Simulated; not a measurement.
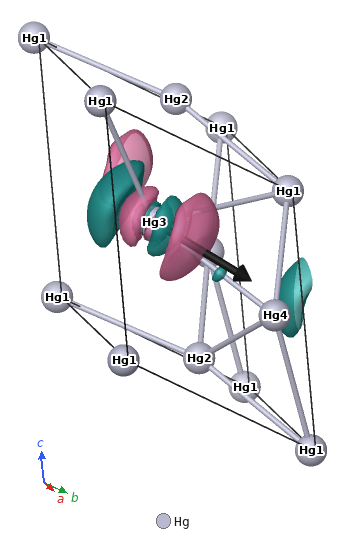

Figure. Hg. Hg3 was moved by 0.05 Å along [1 1 0] in the axes of the cell drawn (arrow, not to scale). Change of the density less the rigid motion of the neutral atom's own density: teal surfaces at +0.0008 and pink ones at −0.0008 e/Å³, in the cell of the calculation (origin moved) seen slightly off an axis.

Space group I-42d. The cell comes from a database of computed structures, not from a measurement.

These are results of DFT PBE, scalar-relativistic, plane waves, PAW, not measurements.

The plotted fields are those of the smooth pseudo-waves, so they aren't physical inside the PAW spheres.

### Describe the electronic response.

About 0.01 e is rearranged in the cell. Outside the cores the largest gain, 0.002 e/Å³, lies 1.0 Å from a mercury nucleus, and the largest loss lies at the edge of the masked core of Hg.

### What restoring force does the calculation give for this move?

The force on it changes by 0.04 eV/Å along the move, against it: a stiffness of about 0.73 eV/Å² for this sublattice shift.

Run times: of two timed runs behind this (inputs of 4 atoms), the shorter needed 90 s of wall time and the longer 4 min, on one thread of Arm Neoverse N1. The hosts were shared with other jobs. The program was a development build.
